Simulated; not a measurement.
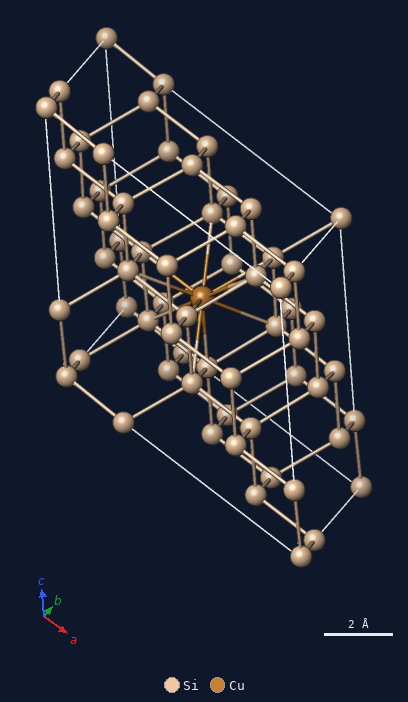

*The starting structure (ball-and-stick view of the cell of the calculation, seen slightly off an axis). An atom can appear more than once, as a periodic image.*

Near neighbours in the periodic cell (some may lie outside the picture): Si has 4 Si at 2.35 to 2.36 Å; Si has 1 Cu at 2.43 to 2.76 Å and 4 Si at 2.35 to 2.40 Å; Cu has 10 Si at 2.43 to 2.76 Å.

**Nudged elastic band of CuSi32 (charge +1) (part 1 of 3)**

CuSi32 (defect cell, 33 atoms in the cell, total charge +1), computed with DFT PBE, scalar-relativistic, plane waves, PAW, no spin polarisation.

The structure derives from a Materials Project entry. It belongs to a series of runs on one base structure; here: climbing-image band for the jump of Cu by 2.34 A.

## Log
```
Warning: neb: disabling space-group detection — the band's intermediate images generally break the endpoint symmetry, so no spatial operation reduces the k-mesh or symmetrises the density, except that a semilocal band can use its path's symmetry ahead of convergence; time reversal is kept, so that k and −k are solved as one point where they differ and the mesh holds both, and exact exchange and, on two spinor components, a DFT+U term hold to it where the run has them: on two components no moment then forms, and a state that bears one, which a typed moment (crystal.atoms[].spin; refused beside efield: under a hybrid functional) reaches, can lie lower, under hf by electronvolts; crystal.symmetry.detect: false (a key that needs symmetry detection or time reversal refuses this as the deck is read) with time_reversal: false beside it drops time reversal too
Engine: dft, x86_64-unknown-linux-gnu
Pseudopotentials: kind: paw
Pseudopotential: Si, paw, valence charge 4, recommended cutoff 420 eV (normal), Si.paw
Pseudopotential: Cu, paw, valence charge 19, recommended cutoff 420 eV (normal), Cu.paw
Functional definition: PBE
  parameter kappa = 0.804
  parameter beta = 0.06672455060314922
  exchange = pbe_x(kappa = kappa, mu = beta*pi^2/3)
  correlation = pbe_c(beta = beta)
parallel-image band execution: 4 concurrent image workers
NEB image 0
Crystal: 33 atoms, lattice volume = 654.703 Å³
Basis set: ecut = 420 eV, 12839 PW (Γ), exchange–correlation on 128×128×128 points (8 copies of the dense FFT grid, shifted against one another)
Bands: 106, of which v1, the nominal top of the filled ones, is band 73 counted from 1 (72 counted from 0)
Symmetry: 1 space group operations
k-points: 4 of 8 (time reversal used)
Non-local potential: Si, projectors of the file, l = 0: 2, l = 1: 2, l = 2: 2
Non-local potential: Cu, projectors of the file, l = 0: 3, l = 1: 2, l = 2: 3, l = 3: 1
PAW form: soft (Blöchl's): semilocal exchange-correlation on the pseudo side does not see the compensation charge
PAW one-centre angular grid: Si, 110 points (default); XC on 64 Gauss nodes
PAW one-centre angular grid: Cu, 590 points (default); XC on 64 Gauss nodes
Initial density: superposition of atomic densities (neutral atoms scaled as one to the charged cell's electrons: chi_scale 0, normalization atom), corrected by the library's trained network
Initial wavefunctions: pseudopotential atomic-orbital guess
Functional: x = pbe(κ = 0.804, μ = 0.2195149727645171), c = pbe(β = 0.06672455060314922)
SCF iter   1: F=—  HF=-26977.399224 eV  |F-HF|=—  |Δ(HF+E_count)|=         —  Δρ=2.70e-2  dr2=4.96e0  ethr=1.77e-3  ⟨swp⟩=6.0  Hψ=1897  notcnv=0  defer=65
preconditioner: auto → Resta (q_TF=auto, 2.125 Å⁻¹)  ε∞=5.6  [insulator: Δε(μ)=1.137 eV  Ē_g=7.913 eV  σ=0.020 eV  W_gap=1.00  n_scr=86 (ndim 8)  ℏωp=17.0 eV  f_vac=0.000  D(μ)=0.00/eV (n_scr^D=0)  ε∞_Penn≈5.6]
SCF iter   2: F=—  HF=-26977.224868 eV  |F-HF|=—  |Δ(HF+E_count)|=   1.74e-1  Δρ=3.19e-2  dr2=4.16e0  ethr=1.77e-3  ⟨swp⟩=4.0  Hψ=900  notcnv=0  defer=101
SCF iter   3: F=—  HF=-26976.483218 eV  |F-HF|=—  |Δ(HF+E_count)|=   7.42e-1  Δρ=1.78e-3  dr2=9.05e-2  ethr=1.77e-3  ⟨swp⟩=2.0  Hψ=805  notcnv=0  defer=100
SCF iter   4: F=—  HF=-26976.530285 eV  |F-HF|=—  |Δ(HF+E_count)|=   4.71e-2  Δρ=1.13e-2  dr2=6.90e-1  ethr=6.20e-5  ⟨swp⟩=4.2  Hψ=674  notcnv=0  defer=107
SCF iter   5: F=—  HF=-26976.448213 eV  |F-HF|=—  |Δ(HF+E_count)|=   8.21e-2  Δρ=2.00e-3  dr2=1.82e-2  ethr=6.20e-5  ⟨swp⟩=3.0  Hψ=827  notcnv=0  defer=107
SCF iter   6: F=—  HF=-26976.450711 eV  |F-HF|=—  |Δ(HF+E_count)|=   2.50e-3  Δρ=5.56e-4  dr2=1.33e-3  ethr=1.25e-5  ⟨swp⟩=2.0  Hψ=506  notcnv=0  defer=107
SCF iter   7: F=—  HF=-26976.450537 eV  |F-HF|=—  |Δ(HF+E_count)|=   1.74e-4  Δρ=2.23e-4  dr2=2.82e-4  ethr=9.13e-7  ⟨swp⟩=2.0  Hψ=439  notcnv=0  defer=107
SCF iter   8: F=—  HF=-26976.450503 eV  |F-HF|=—  |Δ(HF+E_count)|=   3.37e-5  Δρ=2.04e-5  dr2=3.22e-6  ethr=1.93e-7  ⟨swp⟩=2.0  Hψ=474  notcnv=0  defer=107
SCF iter   9: F=—  HF=-26976.450257 eV  |F-HF|=—  |Δ(HF+E_count)|=   2.47e-4  Δρ=1.53e-6  dr2=2.00e-8  ethr=6.85e-11  ⟨swp⟩=3.0  Hψ=1594  notcnv=0
SCF iter  10: F=-26976.450257 eV  HF=-26976.450257 eV  |F-HF|=9.39e-10  |Δ(HF+E_count)|=   1.90e-8  Δρ=3.61e-7  dr2=1.23e-9  ethr=1.37e-11  ⟨swp⟩=1.2  Hψ=1071  notcnv=0
SCF 1 converged in 10 iterations: F = -26976.450257 eV  dr2 = 1.23e-9
  greatest PAW one-centre occupation: 1.000 electrons in one spin orbital (limit 2), on the Cu atom at site 32 (counted from 0), in its partial waves of l = 0
NSCF: frozen V_eff on 4 k-points
NEB image 6
SCF iter   1: F=—  HF=-26977.399239 eV  |F-HF|=—  |Δ(HF+E_count)|=         —  Δρ=2.70e-2  dr2=4.96e0  ethr=1.77e-3  ⟨swp⟩=6.0  Hψ=1896  notcnv=0  defer=65
SCF iter   2: F=—  HF=-26977.224759 eV  |F-HF|=—  |Δ(HF+E_count)|=   1.74e-1  Δρ=3.19e-2  dr2=4.16e0  ethr=1.77e-3  ⟨swp⟩=4.0  Hψ=900  notcnv=0  defer=101
SCF iter   3: F=—  HF=-26976.483210 eV  |F-HF|=—  |Δ(HF+E_count)|=   7.42e-1  Δρ=1.78e-3  dr2=9.06e-2  ethr=1.77e-3  ⟨swp⟩=2.0  Hψ=805  notcnv=0  defer=100
SCF iter   4: F=—  HF=-26976.530267 eV  |F-HF|=—  |Δ(HF+E_count)|=   4.71e-2  Δρ=1.13e-2  dr2=6.89e-1  ethr=6.20e-5  ⟨swp⟩=4.2  Hψ=674  notcnv=0  defer=107
SCF iter   5: F=—  HF=-26976.448203 eV  |F-HF|=—  |Δ(HF+E_count)|=   8.21e-2  Δρ=2.00e-3  dr2=1.81e-2  ethr=6.20e-5  ⟨swp⟩=3.0  Hψ=827  notcnv=0  defer=107
SCF iter   6: F=—  HF=-26976.450730 eV  |F-HF|=—  |Δ(HF+E_count)|=   2.53e-3  Δρ=5.56e-4  dr2=1.33e-3  ethr=1.24e-5  ⟨swp⟩=2.0  Hψ=506  notcnv=0  defer=107
SCF iter   7: F=—  HF=-26976.450553 eV  |F-HF|=—  |Δ(HF+E_count)|=   1.77e-4  Δρ=2.21e-4  dr2=2.79e-4  ethr=9.12e-7  ⟨swp⟩=2.0  Hψ=439  notcnv=0  defer=107
SCF iter   8: F=—  HF=-26976.450506 eV  |F-HF|=—  |Δ(HF+E_count)|=   4.75e-5  Δρ=2.00e-5  dr2=3.10e-6  ethr=1.91e-7  ⟨swp⟩=2.0  Hψ=474  notcnv=0  defer=107
SCF iter   9: F=—  HF=-26976.450257 eV  |F-HF|=—  |Δ(HF+E_count)|=   2.49e-4  Δρ=1.56e-6  dr2=2.05e-8  ethr=6.85e-11  ⟨swp⟩=3.0  Hψ=1594  notcnv=0
SCF iter  10: F=-26976.450257 eV  HF=-26976.450257 eV  |F-HF|=9.20e-10  |Δ(HF+E_count)|=   1.90e-8  Δρ=3.59e-7  dr2=1.24e-9  ethr=1.40e-11  ⟨swp⟩=1.2  Hψ=1071  notcnv=0
SCF 2 converged in 10 iterations: F = -26976.450257 eV  dr2 = 1.24e-9
[... from here on the iterations of each SCF are left out, up to the last one ...]
NSCF: frozen V_eff on 4 k-points
NEB end point (image 0): max|allowed force component| = 1.036e-2 eV/Å (the criterion of neb.relax_end_points is 1.000e-2)
NEB end point (image 6): max|allowed force component| = 1.036e-2 eV/Å (the criterion of neb.relax_end_points is 1.000e-2)
NEB image 1
preconditioner: auto → Resta (q_TF=auto, 2.125 Å⁻¹)  ε∞=5.6  [insulator: Δε(μ)=1.131 eV  Ē_g=7.934 eV  σ=0.020 eV  W_gap=1.00  n_scr=86 (ndim 8)  ℏωp=17.0 eV  f_vac=0.000  D(μ)=0.00/eV (n_scr^D=0)  ε∞_Penn≈5.6]
SCF 3 converged in 10 iterations: F = -26976.349141 eV  dr2 = 9.42e-10
NEB image 2
preconditioner: auto → Resta (q_TF=auto, 2.125 Å⁻¹)  ε∞=5.6  [insulator: Δε(μ)=1.125 eV  Ē_g=7.965 eV  σ=0.020 eV  W_gap=1.00  n_scr=86 (ndim 8)  ℏωp=17.0 eV  f_vac=0.000  D(μ)=0.00/eV (n_scr^D=0)  ε∞_Penn≈5.6]
SCF 4 converged in 10 iterations: F = -26976.210649 eV  dr2 = 3.38e-8
NEB image 3
preconditioner: auto → Resta (q_TF=auto, 2.125 Å⁻¹)  ε∞=5.6  [insulator: Δε(μ)=1.128 eV  Ē_g=7.978 eV  σ=0.020 eV  W_gap=1.00  n_scr=86 (ndim 8)  ℏωp=17.0 eV  f_vac=0.000  D(μ)=0.00/eV (n_scr^D=0)  ε∞_Penn≈5.6]
SCF 5 converged in 10 iterations: F = -26976.138543 eV  dr2 = 3.42e-8
NEB image 4
SCF 6 converged in 10 iterations: F = -26976.210648 eV  dr2 = 3.40e-8
NEB image 5
SCF 7 converged in 10 iterations: F = -26976.349141 eV  dr2 = 9.69e-10
NEB iter   1: max|band force component| = 1.045e0 eV/Å  barrier→ = 0.3117 eV  barrier← = 0.3117 eV  Δτ_max = 0.0387 Å  (70 SCF iters)
NEB image 1
Initial density: handed on by an earlier stage of this run
Initial wavefunctions: those handed on with the density
preconditioner: auto → Resta (q_TF=auto, 2.125 Å⁻¹)  ε∞=5.8  [insulator: Δε(μ)=1.143 eV  Ē_g=7.756 eV  σ=0.020 eV  W_gap=1.00  n_scr=86 (ndim 8)  ℏωp=17.0 eV  f_vac=0.000  D(μ)=0.00/eV (n_scr^D=0)  ε∞_Penn≈5.8]
SCF 8 converged in 8 iterations: F = -26976.393897 eV  dr2 = 4.13e-9
NEB image 2
preconditioner: auto → Resta (q_TF=auto, 2.125 Å⁻¹)  ε∞=5.8  [insulator: Δε(μ)=1.121 eV  Ē_g=7.779 eV  σ=0.020 eV  W_gap=1.00  n_scr=86 (ndim 8)  ℏωp=17.0 eV  f_vac=0.000  D(μ)=0.00/eV (n_scr^D=0)  ε∞_Penn≈5.8]
SCF 9 converged in 8 iterations: F = -26976.330840 eV  dr2 = 7.97e-9
NEB image 3
preconditioner: auto → Resta (q_TF=auto, 2.125 Å⁻¹)  ε∞=5.8  [insulator: Δε(μ)=1.106 eV  Ē_g=7.789 eV  σ=0.020 eV  W_gap=1.00  n_scr=86 (ndim 8)  ℏωp=17.0 eV  f_vac=0.000  D(μ)=0.00/eV (n_scr^D=0)  ε∞_Penn≈5.8]
SCF 10 converged in 8 iterations: F = -26976.301976 eV  dr2 = 1.08e-8
NEB image 4
SCF 11 converged in 8 iterations: F = -26976.330840 eV  dr2 = 8.01e-9
NEB image 5
SCF 12 converged in 8 iterations: F = -26976.393897 eV  dr2 = 4.17e-9
NEB iter   2: max|band force component| = 4.027e-1 eV/Å  barrier→ = 0.1483 eV  barrier← = 0.1483 eV  CI = image 3  Δτ_max = 0.0250 Å  (40 SCF iters)
NEB image 1
preconditioner: auto → Resta (q_TF=auto, 2.125 Å⁻¹)  ε∞=5.8  [insulator: Δε(μ)=1.139 eV  Ē_g=7.750 eV  σ=0.020 eV  W_gap=1.00  n_scr=86 (ndim 8)  ℏωp=17.0 eV  f_vac=0.000  D(μ)=0.00/eV (n_scr^D=0)  ε∞_Penn≈5.8]
SCF 13 converged in 6 iterations: F = -26976.402401 eV  dr2 = 8.42e-9
NEB image 2
preconditioner: auto → Resta (q_TF=auto, 2.125 Å⁻¹)  ε∞=5.8  [insulator: Δε(μ)=1.107 eV  Ē_g=7.769 eV  σ=0.020 eV  W_gap=1.00  n_scr=86 (ndim 8)  ℏωp=17.0 eV  f_vac=0.000  D(μ)=0.00/eV (n_scr^D=0)  ε∞_Penn≈5.8]
SCF 14 converged in 7 iterations: F = -26976.351935 eV  dr2 = 9.39e-8
NEB image 3
preconditioner: auto → Resta (q_TF=auto, 2.125 Å⁻¹)  ε∞=5.8  [insulator: Δε(μ)=1.089 eV  Ē_g=7.776 eV  σ=0.020 eV  W_gap=1.00  n_scr=86 (ndim 8)  ℏωp=17.0 eV  f_vac=0.000  D(μ)=0.00/eV (n_scr^D=0)  ε∞_Penn≈5.8]
SCF 15 converged in 8 iterations: F = -26976.331234 eV  dr2 = 3.47e-9
NEB image 4
SCF 16 converged in 7 iterations: F = -26976.351935 eV  dr2 = 9.29e-8
NEB image 5
iter 1 solved again at ethr=2.52e-6 eV; its pass at ethr=3.10e-3 eV (dr2=3.67e-3 eV) is discarded
SCF iter   1: F=—  HF=-26976.403491 eV  |F-HF|=—  |Δ(HF+E_count)|=         —  Δρ=7.49e-4  dr2=4.36e-3  ethr=2.52e-6  ⟨swp⟩=5.8  Hψ=1832  notcnv=0
SCF iter   2: F=—  HF=-26976.402788 eV  |F-HF|=—  |Δ(HF+E_count)|=   7.03e-4  Δρ=3.83e-4  dr2=9.52e-4  ethr=2.52e-6  ⟨swp⟩=3.0  Hψ=666  notcnv=0
SCF iter   3: F=—  HF=-26976.402693 eV  |F-HF|=—  |Δ(HF+E_count)|=   9.46e-5  Δρ=2.53e-4  dr2=2.47e-4  ethr=6.52e-7  ⟨swp⟩=2.0  Hψ=716  notcnv=0
SCF iter   4: F=—  HF=-26976.402644 eV  |F-HF|=—  |Δ(HF+E_count)|=   4.93e-5  Δρ=4.26e-5  dr2=1.02e-5  ethr=1.69e-7  ⟨swp⟩=2.0  Hψ=716  notcnv=0
SCF iter   5: F=—  HF=-26976.402401 eV  |F-HF|=—  |Δ(HF+E_count)|=   2.43e-4  Δρ=6.74e-6  dr2=2.93e-7  ethr=7.00e-9  ⟨swp⟩=2.8  Hψ=688  notcnv=0
SCF iter   6: F=-26976.402401 eV  HF=-26976.402401 eV  |F-HF|=7.44e-9  |Δ(HF+E_count)|=   7.84e-8  Δρ=9.93e-7  dr2=8.41e-9  ethr=6.85e-11  ⟨swp⟩=4.8  Hψ=1296  notcnv=0
SCF 17 converged in 6 iterations: F = -26976.402401 eV  dr2 = 8.41e-9
NEB image 1
NSCF: frozen V_eff on 4 k-points
NEB image 2
NSCF: frozen V_eff on 4 k-points
NEB image 4
NSCF: frozen V_eff on 4 k-points
NEB image 5
NSCF: frozen V_eff on 4 k-points
NEB image 3
NSCF: frozen V_eff on 4 k-points
the band table was solved once a step of the walk had ended and its energy, with any forces and stress, was formed, with the checks that follow a solve (2013 applications of the Hamiltonian). They found nothing against the state; the energy, forces and stress were not computed again (output.eigenvalues in the input reference)
NEB iter   3: max|band force component| = 3.529e-2 eV/Å  barrier→ = 0.1190 eV  barrier← = 0.1190 eV  CI = image 3  Δτ_max = 0.0000 Å  (34 SCF iters)
```

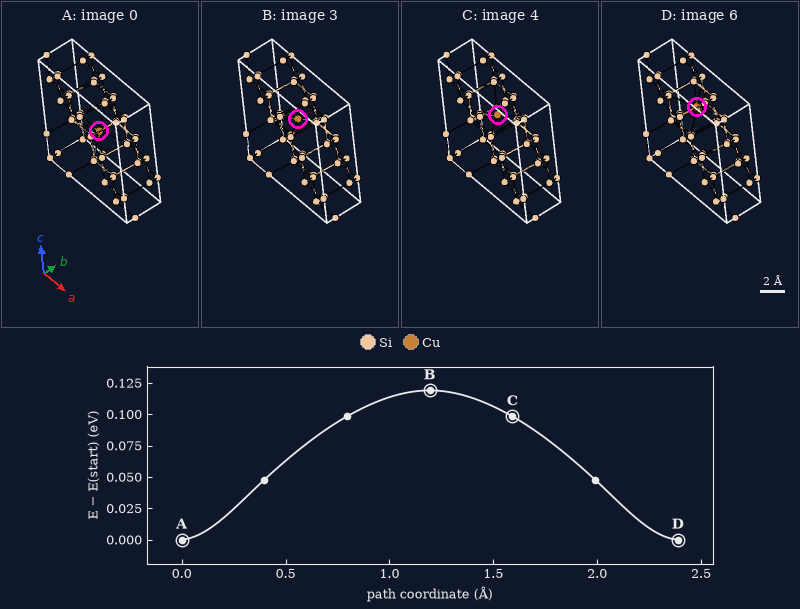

*Images of the last band (counted from 0; ball-and-stick, simulation cell, seen slightly off an axis), with the moving atom and its periodic copies ringed, above the energy along the path; the line is a cubic interpolation that uses the forces.*

The highest image is number 3, 0.119 eV above the start and 0.119 eV above the end (the climbing image); start and end have the same energy. The path is 2.39 Å long, and Cu33 moves most (2.34 Å). The band converged in 3 iterations.

```
SCF converged after 8 iterations
Free energy (F): -26976.331234 eV
Harris-Foulkes:  -26976.331234 eV  (|F-HF|=1.60e-10)
Internal energy: -26976.331234 eV  (E = F + TS)
E sigma→0 (E₀):  -26976.331234 eV
Fermi energy:    6.355650 eV
--- Per-component energies (eV) ---
  E_band       = -408.524697
  E_kinetic    = 1578.723625
  E_local      = -8748.722816  (includes V_loc(G=0)·N_el)
  E_nonlocal   = 1216.902334
  E_hartree    = 3837.904436
  E_xc         = -1845.281793
  E_vxc        = -1598.130018  (∫ρ·V_xc dr)
  E_paw        = -18072.530127  (= ΣΔE_a)
  E_vpaw       = -533.112148  (= ΣTr[D̂ρ^β])
  E_aug_tail   = 0.000533  (compensation charges beyond the density's cutoff)
  E_ewald      = -4943.327427
  E_smearing   = -0.000000  (= −TS)
  E_closure    = -0.000000  (closes the sum)
  E_deformation_potential = 12.708737  (in the stress; not in F)
  Σ components = -26976.331234   (vs F -26976.331234, Δ=0.00e0)
--- Forces (eV/Å), atoms counted from 1 ---
  atom   1  Si     0.00104397     0.00584660    -0.00583800
  atom   2  Si     0.00175046    -0.00350598     0.00352406
  atom   3  Si     0.03276811     0.00257026    -0.00399126
  atom   4  Si    -0.00428469    -0.00299721    -0.00372496
  atom   5  Si    -0.00074131     0.00073438    -0.00082534
  atom   6  Si    -0.00378654     0.00432943     0.00294032
  atom   7  Si    -0.00593738    -0.00108657    -0.00585007
  atom   8  Si     0.00302605     0.00374299    -0.00425847
  atom   9  Si    -0.00330268     0.00260595     0.03205877
  atom  10  Si     0.00359607    -0.00182429     0.00350108
  atom  11  Si     0.00295129     0.00431422    -0.00371282
  atom  12  Si    -0.00377370    -0.03464719    -0.00450447
  atom  13  Si     0.00363919    -0.00353030     0.00150890
  atom  14  Si    -0.00433286     0.00381910     0.00298045
  atom  15  Si    -0.00372088    -0.00303219    -0.00422227
  atom  16  Si    -0.00590896     0.00582734     0.00102715
  atom  17  Si     0.00378281     0.00294458     0.00431513
  atom  18  Si     0.00429677    -0.00375100    -0.00297714
  atom  19  Si     0.00297461     0.03175364     0.00265972
  atom  20  Si    -0.00304246    -0.00425774     0.00371905
  atom  21  Si     0.00591527    -0.00587071    -0.00109059
  atom  22  Si    -0.00363588     0.00151313    -0.00351280
  atom  23  Si    -0.00296581    -0.00369371     0.00430208
  atom  24  Si     0.00588199     0.00102813     0.00582724
  atom  25  Si    -0.00357690     0.00353194    -0.00177290
  atom  26  Si     0.00374205    -0.00423119    -0.00303881
  atom  27  Si     0.00433924     0.00295899     0.00381903
  atom  28  Si    -0.03322635    -0.00416852     0.00282257
  atom  29  Si     0.00354783    -0.00457635    -0.03449501
  atom  30  Si    -0.00179796     0.00355662    -0.00348248
  atom  31  Si    -0.00103921    -0.00586294     0.00584998
  atom  32  Si     0.00073979    -0.00080976     0.00075132
  atom  33  Cu     0.00107815     0.00676813     0.00569008
  max |Σ_I F_I| component: 4.68e-7 eV/Å
--- Band table (eV) ---
```

Time and hardware: a run of the PBE path search behind this (33 atoms in its input) needed 3.2 min of wall time on 4 threads of Intel Xeon Platinum 8175M (Skylake/Cascade Lake), with a peak memory of 2.4 GiB. The command was `dft run input.yaml --threads 4 --pin off --max-ram 8192MiB --backend cpu --events-out ev --progress --plain --runs-dir out`. The host was shared, so the time is rough. The program was a development build.
